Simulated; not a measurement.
**Run report: Na26H27 (charge −1), geometry relaxation (part 2 of 4)**

Na26H27 (defect cell, 53 atoms in the cell, total charge −1); DFT, PBE, plane-wave PAW, default files, scalar-relativistic, no spin polarisation; cutoff 420 eV, 3×3×3 k-mesh, Fermi–Dirac smearing of 0.01 eV. The structure derives from a Materials Project entry. It belongs to a series of runs on one base structure; here: Na vacancy, charge -1, ions relaxed.

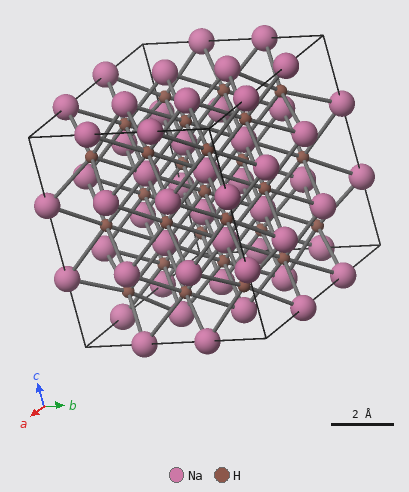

Figure 1. The geometry at step 4 of the log (ball-and-stick view of the cell of the calculation, seen at an oblique angle).

## Output, continued
```
--- Forces (eV/Å), atoms counted from 1 ---
  atom   1  Na    -0.00424434    -0.00424434     0.00000000
  atom   2  Na     0.00424434     0.00424434     0.00000000
  atom   3  Na    -0.00424434    -0.00000000    -0.00424434
  atom   4  Na     0.00975774    -0.00975774    -0.00975774
  atom   5  Na    -0.00000000     0.00424434    -0.00424434
  atom   6  Na     0.00424434     0.00000000     0.00424434
  atom   7  Na     0.00000000    -0.00424434     0.00424434
  atom   8  Na    -0.00975774     0.00975774     0.00975774
  atom   9  Na    -0.00000000    -0.00424434    -0.00424434
  atom  10  Na    -0.00975774     0.00975774    -0.00975774
  atom  11  Na     0.00424434     0.00000000    -0.00424434
  atom  12  Na    -0.00975774    -0.00975774     0.00975774
  atom  13  Na     0.00975774     0.00975774     0.00975774
  atom  14  Na     0.00000000    -0.00000000    -0.02902794
  atom  15  Na     0.00424434    -0.00424434     0.00000000
  atom  16  Na    -0.00000000    -0.02902794    -0.00000000
  atom  17  Na     0.02902794     0.00000000     0.00000000
  atom  18  Na    -0.00000000     0.00424434     0.00424434
  atom  19  Na    -0.00424434    -0.00000000     0.00424434
  atom  20  Na     0.00975774    -0.00975774     0.00975774
  atom  21  Na    -0.00424434     0.00424434     0.00000000
  atom  22  Na    -0.02902794     0.00000000     0.00000000
  atom  23  Na     0.00000000     0.02902794    -0.00000000
  atom  24  Na     0.00975774     0.00975774    -0.00975774
  atom  25  Na    -0.00000000    -0.00000000     0.02902794
  atom  26  Na    -0.00975774    -0.00975774    -0.00975774
  atom  27  H     -0.00944935    -0.00944935    -0.00944935
  atom  28  H      0.00944935     0.00944935    -0.00944935
  atom  29  H     -0.00000000     0.00000000    -0.00723930
  atom  30  H      0.00944935    -0.00944935     0.00944935
  atom  31  H     -0.00000000    -0.00051290    -0.00051290
  atom  32  H      0.00051290     0.00000000    -0.00051290
  atom  33  H     -0.00000000    -0.00723930     0.00000000
  atom  34  H      0.00051290    -0.00051290    -0.00000000
  atom  35  H      0.00723930    -0.00000000     0.00000000
  atom  36  H     -0.00944935     0.00944935     0.00944935
  atom  37  H     -0.00051290    -0.00000000    -0.00051290
  atom  38  H      0.00000000     0.00051290    -0.00051290
  atom  39  H     -0.00051290    -0.00051290    -0.00000000
  atom  40  H      0.00000000    -0.00000000    -0.00000000
  atom  41  H      0.00051290     0.00051290     0.00000000
  atom  42  H     -0.00000000    -0.00051290     0.00051290
  atom  43  H      0.00051290     0.00000000     0.00051290
  atom  44  H      0.00944935    -0.00944935    -0.00944935
  atom  45  H     -0.00723930    -0.00000000     0.00000000
  atom  46  H     -0.00051290     0.00051290     0.00000000
  atom  47  H     -0.00000000     0.00723930     0.00000000
  atom  48  H     -0.00051290     0.00000000     0.00051290
  atom  49  H      0.00000000     0.00051290     0.00051290
  atom  50  H     -0.00944935     0.00944935    -0.00944935
  atom  51  H      0.00000000    -0.00000000     0.00723930
  atom  52  H     -0.00944935    -0.00944935     0.00944935
  atom  53  H      0.00944935     0.00944935     0.00944935
  max |Σ_I F_I| component: 3.12e-17 eV/Å
--- Stress (GPa, compression-positive) ---
       -0.047080      -0.000000      -0.000000
       -0.000000      -0.047080       0.000000
        0.000000      -0.000000      -0.047080
  P = ⅓ Tr σ = -0.0471 GPa (-0.471 kbar)
--- PAW observables at the nuclei: V_zz in 10²¹ V/m², potentials from the cell's mean, atoms counted from 1 ---
  atom   1  Na V_zz =    -0.277070   η = 0.3475   by run symmetry: allowed   C_q = -0.6967 MHz
            electrostatic potential = -973.352698 V   contact ρ = 5905.036203 e/Å³
  atom   2  Na V_zz =    -0.277070   η = 0.3475   by run symmetry: allowed   C_q = -0.6967 MHz
            electrostatic potential = -973.352698 V   contact ρ = 5905.036203 e/Å³
  atom   3  Na V_zz =    -0.277070   η = 0.3475   by run symmetry: allowed   C_q = -0.6967 MHz
            electrostatic potential = -973.352698 V   contact ρ = 5905.036203 e/Å³
  atom   4  Na V_zz =    +0.008642   η = 0.0000   by run symmetry: allowed   C_q = +0.0217 MHz
            electrostatic potential = -973.293802 V   contact ρ = 5905.062439 e/Å³
  atom   5  Na V_zz =    -0.277070   η = 0.3475   by run symmetry: allowed   C_q = -0.6967 MHz
            electrostatic potential = -973.352698 V   contact ρ = 5905.036203 e/Å³
  atom   6  Na V_zz =    -0.277070   η = 0.3475   by run symmetry: allowed   C_q = -0.6967 MHz
            electrostatic potential = -973.352698 V   contact ρ = 5905.036203 e/Å³
  atom   7  Na V_zz =    -0.277070   η = 0.3475   by run symmetry: allowed   C_q = -0.6967 MHz
            electrostatic potential = -973.352698 V   contact ρ = 5905.036203 e/Å³
  atom   8  Na V_zz =    +0.008642   η = 0.0000   by run symmetry: allowed   C_q = +0.0217 MHz
            electrostatic potential = -973.293802 V   contact ρ = 5905.062439 e/Å³
  atom   9  Na V_zz =    -0.277070   η = 0.3475   by run symmetry: allowed   C_q = -0.6967 MHz
            electrostatic potential = -973.352698 V   contact ρ = 5905.036203 e/Å³
  atom  10  Na V_zz =    +0.008642   η = 0.0000   by run symmetry: allowed   C_q = +0.0217 MHz
            electrostatic potential = -973.293802 V   contact ρ = 5905.062439 e/Å³
  atom  11  Na V_zz =    -0.277070   η = 0.3475   by run symmetry: allowed   C_q = -0.6967 MHz
            electrostatic potential = -973.352698 V   contact ρ = 5905.036203 e/Å³
  atom  12  Na V_zz =    +0.008642   η = 0.0000   by run symmetry: allowed   C_q = +0.0217 MHz
            electrostatic potential = -973.293802 V   contact ρ = 5905.062439 e/Å³
  atom  13  Na V_zz =    +0.008642   η = 0.0000   by run symmetry: allowed   C_q = +0.0217 MHz
            electrostatic potential = -973.293802 V   contact ρ = 5905.062439 e/Å³
  atom  14  Na V_zz =    -0.449092   η = 0.0000   by run symmetry: allowed   C_q = -1.1293 MHz
            electrostatic potential = -973.458930 V   contact ρ = 5905.150427 e/Å³
  atom  15  Na V_zz =    -0.277070   η = 0.3475   by run symmetry: allowed   C_q = -0.6967 MHz
            electrostatic potential = -973.352698 V   contact ρ = 5905.036203 e/Å³
  atom  16  Na V_zz =    -0.449092   η = 0.0000   by run symmetry: allowed   C_q = -1.1293 MHz
            electrostatic potential = -973.458930 V   contact ρ = 5905.150427 e/Å³
  atom  17  Na V_zz =    -0.449092   η = 0.0000   by run symmetry: allowed   C_q = -1.1293 MHz
            electrostatic potential = -973.458930 V   contact ρ = 5905.150427 e/Å³
  atom  18  Na V_zz =    -0.277070   η = 0.3475   by run symmetry: allowed   C_q = -0.6967 MHz
            electrostatic potential = -973.352698 V   contact ρ = 5905.036203 e/Å³
  atom  19  Na V_zz =    -0.277070   η = 0.3475   by run symmetry: allowed   C_q = -0.6967 MHz
            electrostatic potential = -973.352698 V   contact ρ = 5905.036203 e/Å³
  atom  20  Na V_zz =    +0.008642   η = 0.0000   by run symmetry: allowed   C_q = +0.0217 MHz
            electrostatic potential = -973.293802 V   contact ρ = 5905.062439 e/Å³
  atom  21  Na V_zz =    -0.277070   η = 0.3475   by run symmetry: allowed   C_q = -0.6967 MHz
            electrostatic potential = -973.352698 V   contact ρ = 5905.036203 e/Å³
  atom  22  Na V_zz =    -0.449092   η = 0.0000   by run symmetry: allowed   C_q = -1.1293 MHz
            electrostatic potential = -973.458930 V   contact ρ = 5905.150427 e/Å³
  atom  23  Na V_zz =    -0.449092   η = 0.0000   by run symmetry: allowed   C_q = -1.1293 MHz
            electrostatic potential = -973.458930 V   contact ρ = 5905.150427 e/Å³
  atom  24  Na V_zz =    +0.008642   η = 0.0000   by run symmetry: allowed   C_q = +0.0217 MHz
            electrostatic potential = -973.293802 V   contact ρ = 5905.062439 e/Å³
  atom  25  Na V_zz =    -0.449092   η = 0.0000   by run symmetry: allowed   C_q = -1.1293 MHz
            electrostatic potential = -973.458930 V   contact ρ = 5905.150427 e/Å³
  atom  26  Na V_zz =    +0.008642   η = 0.0000   by run symmetry: allowed   C_q = +0.0217 MHz
            electrostatic potential = -973.293802 V   contact ρ = 5905.062439 e/Å³
  atom  27  H  V_zz =    +0.010796   η = 0.0000   by run symmetry: allowed   C_q = +0.0007 MHz
            electrostatic potential = -37.803047 V   contact ρ = 2.734427 e/Å³
  atom  28  H  V_zz =    +0.010796   η = 0.0000   by run symmetry: allowed   C_q = +0.0007 MHz
            electrostatic potential = -37.803047 V   contact ρ = 2.734427 e/Å³
  atom  29  H  V_zz =    -0.070108   η = 0.0000   by run symmetry: allowed   C_q = -0.0048 MHz
            electrostatic potential = -38.176552 V   contact ρ = 2.744394 e/Å³
  atom  30  H  V_zz =    +0.010796   η = 0.0000   by run symmetry: allowed   C_q = +0.0007 MHz
            electrostatic potential = -37.803047 V   contact ρ = 2.734427 e/Å³
  atom  31  H  V_zz =    +0.017849   η = 0.0723   by run symmetry: allowed   C_q = +0.0012 MHz
            electrostatic potential = -37.840378 V   contact ρ = 2.721203 e/Å³
  atom  32  H  V_zz =    +0.017849   η = 0.0723   by run symmetry: allowed   C_q = +0.0012 MHz
            electrostatic potential = -37.840378 V   contact ρ = 2.721203 e/Å³
  atom  33  H  V_zz =    -0.070108   η = 0.0000   by run symmetry: allowed   C_q = -0.0048 MHz
            electrostatic potential = -38.176552 V   contact ρ = 2.744394 e/Å³
  atom  34  H  V_zz =    +0.017849   η = 0.0723   by run symmetry: allowed   C_q = +0.0012 MHz
            electrostatic potential = -37.840378 V   contact ρ = 2.721203 e/Å³
  atom  35  H  V_zz =    -0.070108   η = 0.0000   by run symmetry: allowed   C_q = -0.0048 MHz
            electrostatic potential = -38.176552 V   contact ρ = 2.744394 e/Å³
  atom  36  H  V_zz =    +0.010796   η = 0.0000   by run symmetry: allowed   C_q = +0.0007 MHz
            electrostatic potential = -37.803047 V   contact ρ = 2.734427 e/Å³
  atom  37  H  V_zz =    +0.017849   η = 0.0723   by run symmetry: allowed   C_q = +0.0012 MHz
            electrostatic potential = -37.840378 V   contact ρ = 2.721203 e/Å³
  atom  38  H  V_zz =    +0.017849   η = 0.0723   by run symmetry: allowed   C_q = +0.0012 MHz
            electrostatic potential = -37.840378 V   contact ρ = 2.721203 e/Å³
  atom  39  H  V_zz =    +0.017849   η = 0.0723   by run symmetry: allowed   C_q = +0.0012 MHz
            electrostatic potential = -37.840378 V   contact ρ = 2.721203 e/Å³
  atom  40  H  V_zz =    -0.000000   η = 0.0000   by run symmetry: forbidden   C_q = -0.0000 MHz
            electrostatic potential = -37.704071 V   contact ρ = 2.745361 e/Å³
  atom  41  H  V_zz =    +0.017849   η = 0.0723   by run symmetry: allowed   C_q = +0.0012 MHz
            electrostatic potential = -37.840378 V   contact ρ = 2.721203 e/Å³
  atom  42  H  V_zz =    +0.017849   η = 0.0723   by run symmetry: allowed   C_q = +0.0012 MHz
            electrostatic potential = -37.840378 V   contact ρ = 2.721203 e/Å³
  atom  43  H  V_zz =    +0.017849   η = 0.0723   by run symmetry: allowed   C_q = +0.0012 MHz
            electrostatic potential = -37.840378 V   contact ρ = 2.721203 e/Å³
  atom  44  H  V_zz =    +0.010796   η = 0.0000   by run symmetry: allowed   C_q = +0.0007 MHz
            electrostatic potential = -37.803047 V   contact ρ = 2.734427 e/Å³
  atom  45  H  V_zz =    -0.070108   η = 0.0000   by run symmetry: allowed   C_q = -0.0048 MHz
            electrostatic potential = -38.176552 V   contact ρ = 2.744394 e/Å³
  atom  46  H  V_zz =    +0.017849   η = 0.0723   by run symmetry: allowed   C_q = +0.0012 MHz
            electrostatic potential = -37.840378 V   contact ρ = 2.721203 e/Å³
  atom  47  H  V_zz =    -0.070108   η = 0.0000   by run symmetry: allowed   C_q = -0.0048 MHz
            electrostatic potential = -38.176552 V   contact ρ = 2.744394 e/Å³
  atom  48  H  V_zz =    +0.017849   η = 0.0723   by run symmetry: allowed   C_q = +0.0012 MHz
            electrostatic potential = -37.840378 V   contact ρ = 2.721203 e/Å³
  atom  49  H  V_zz =    +0.017849   η = 0.0723   by run symmetry: allowed   C_q = +0.0012 MHz
            electrostatic potential = -37.840378 V   contact ρ = 2.721203 e/Å³
  atom  50  H  V_zz =    +0.010796   η = 0.0000   by run symmetry: allowed   C_q = +0.0007 MHz
            electrostatic potential = -37.803047 V   contact ρ = 2.734427 e/Å³
  atom  51  H  V_zz =    -0.070108   η = 0.0000   by run symmetry: allowed   C_q = -0.0048 MHz
            electrostatic potential = -38.176552 V   contact ρ = 2.744394 e/Å³
  atom  52  H  V_zz =    +0.010796   η = 0.0000   by run symmetry: allowed   C_q = +0.0007 MHz
            electrostatic potential = -37.803047 V   contact ρ = 2.734427 e/Å³
  atom  53  H  V_zz =    +0.010796   η = 0.0000   by run symmetry: allowed   C_q = +0.0007 MHz
            electrostatic potential = -37.803047 V   contact ρ = 2.734427 e/Å³
--- Band table (eV) ---
  k-point 0: bands = ["-49.4687", "-49.4685", "-49.4660", "-49.4660", "-49.4660", "-49.4659", "-49.4659", "-49.4659", "-49.4046", "-49.4023", "-49.4023", "-49.4023", "-49.4011", "-49.4011", "-49.4011", "-49.3994", "-49.3994", "-49.3987", "-49.3987", "-49.3987", "-49.3288", "-49.3260", "-49.3260", "-49.3260", "-49.3245", "-49.3245", "-21.4220", "-21.4213", "-21.4083", "-21.4083", "-21.4083", "-21.4079", "-21.4079", "-21.4079", "-21.4017", "-21.4017", "-21.4004", "-21.4004", "-21.3869", "-21.3869",
      "-21.3869", "-21.3842", "-21.3842", "-21.3842", "-21.3841", "-21.3841", "-21.3841", "-21.3817", "-21.3817", "-21.3817", "-21.3736", "-21.3583", "-21.3583", "-21.3583", "-21.3526", "-21.3488", "-21.3488", "-21.3488", "-21.3407", "-21.3407", "-21.3361", "-21.3361", "-21.3361", "-21.3268", "-21.3268", "-21.3268", "-21.3152", "-21.3152", "-21.3152", "-21.3104", "-21.3104", "-21.3094", "-21.3094", "-21.3094", "-21.3044", "-21.3044", "-21.3016", "-21.3016", "-21.3016", "-21.3001",
      "-21.3001", "-21.3001", "-21.2942", "-21.2942", "-21.2942", "-21.2920", "-21.2770", "-21.2668", "-21.2668", "-21.2668", "-21.2667", "-21.2667", "-21.2667", "-21.2485", "-21.2485", "-21.2485", "-21.2346", "-21.2346", "-21.2346", "-21.2242", "-21.2242", "-21.2242", "-21.2206", "-21.2206", "-2.9084", "-1.2480", "-1.1713", "-1.1713", "-1.1713", "-1.1061", "-1.1061", "-1.1061", "-1.0697", "-0.6441", "-0.6441", "-0.6183", "-0.6183", "-0.6183", "-0.2744", "0.4153",
      "0.4720", "0.4720", "0.4720", "0.5291", "0.5291", "0.5291", "0.6794", "0.6794", "0.6849", "0.6849", "0.6849", "6.2937", "6.4869", "6.4985", "6.4985", "6.4985", "6.5033", "6.5033", "6.5033", "6.5430", "6.5430", "6.5430", "6.5838", "6.5838", "6.5838", "6.5927", "6.5927", "6.5927", "6.6420", "6.6420", "6.6841", "6.7167", "6.7167", "6.7167", "6.7236", "6.7236", "6.8674", "7.0096", "7.0096", "7.0096",
      "7.0245", "7.0334", "7.0334", "7.0334", "7.2881", "7.2881", "7.2881", "7.3845", "7.3845", "11.5702", "11.6825", "11.6825", "11.6916", "11.7985", "11.7985", "11.7985", "12.1301", "12.1301", "12.1301", "12.1582", "12.1582", "12.1582", "12.1717", "12.2212"]
  k-point 1: bands = ["-49.4687", "-49.4686", "-49.4660", "-49.4660", "-49.4660", "-49.4659", "-49.4659", "-49.4659", "-49.4045", "-49.4027", "-49.4024", "-49.4024", "-49.4009", "-49.4009", "-49.4008", "-49.3993", "-49.3993", "-49.3989", "-49.3989", "-49.3987", "-49.3288", "-49.3260", "-49.3260", "-49.3259", "-49.3245", "-49.3245", "-21.4244", "-21.4234", "-21.4149", "-21.4111", "-21.4111", "-21.4079", "-21.4077", "-21.4077", "-21.4033", "-21.4033", "-21.4026", "-21.4026", "-21.3898", "-21.3888",
      "-21.3888", "-21.3836", "-21.3836", "-21.3826", "-21.3826", "-21.3818", "-21.3817", "-21.3807", "-21.3807", "-21.3796", "-21.3646", "-21.3566", "-21.3531", "-21.3531", "-21.3511", "-21.3465", "-21.3433", "-21.3433", "-21.3383", "-21.3383", "-21.3382", "-21.3365", "-21.3365", "-21.3284", "-21.3284", "-21.3251", "-21.3153", "-21.3153", "-21.3150", "-21.3133", "-21.3133", "-21.3119", "-21.3119", "-21.3095", "-21.3072", "-21.3038", "-21.3038", "-21.3024", "-21.3024", "-21.3019",
      "-21.2997", "-21.2997", "-21.2969", "-21.2969", "-21.2947", "-21.2924", "-21.2729", "-21.2672", "-21.2652", "-21.2646", "-21.2646", "-21.2628", "-21.2628", "-21.2495", "-21.2495", "-21.2473", "-21.2362", "-21.2362", "-21.2356", "-21.2282", "-21.2245", "-21.2245", "-21.2217", "-21.2217", "-2.6957", "-2.0651", "-1.3510", "-1.3161", "-1.3161", "-1.1271", "-1.1271", "-1.0153", "-0.6520", "-0.6520", "-0.5886", "-0.2466", "-0.0037", "-0.0037", "0.0275", "0.0512",
      "0.0512", "0.1792", "0.4524", "0.5075", "0.5075", "0.5320", "0.6507", "0.6575", "0.6575", "0.6911", "0.6911", "4.9164", "5.9338", "5.9445", "5.9541", "5.9541", "5.9995", "5.9995", "6.0238", "6.0238", "6.0429", "6.0900", "6.1520", "6.1520", "6.2456", "6.2456", "6.2527", "6.3741", "6.5152", "6.5152", "7.2101", "7.3509", "7.3509", "7.5491", "7.5857", "7.5946", "7.5946", "7.6655", "7.6655", "7.7228",
      "7.9071", "7.9071", "7.9603", "7.9603", "8.0504", "8.4585", "8.4585", "8.4905", "8.9383", "9.7458", "9.7458", "9.8557", "10.5690", "10.5690", "10.6295", "10.8474", "10.9395", "10.9395", "10.9691", "11.1710", "11.1745", "11.1761", "11.1761", "11.3219"]
```

Time and hardware: the run behind this (53 atoms in its input) took 3 min on one thread of AMD EPYC 7R43 (Zen 3). Command: `dft run input.yaml --threads 1 --pin off --max-ram 3072MiB --backend cpu --events-out ev --progress --plain --runs-dir out`. The host was shared, and the program was a development build.
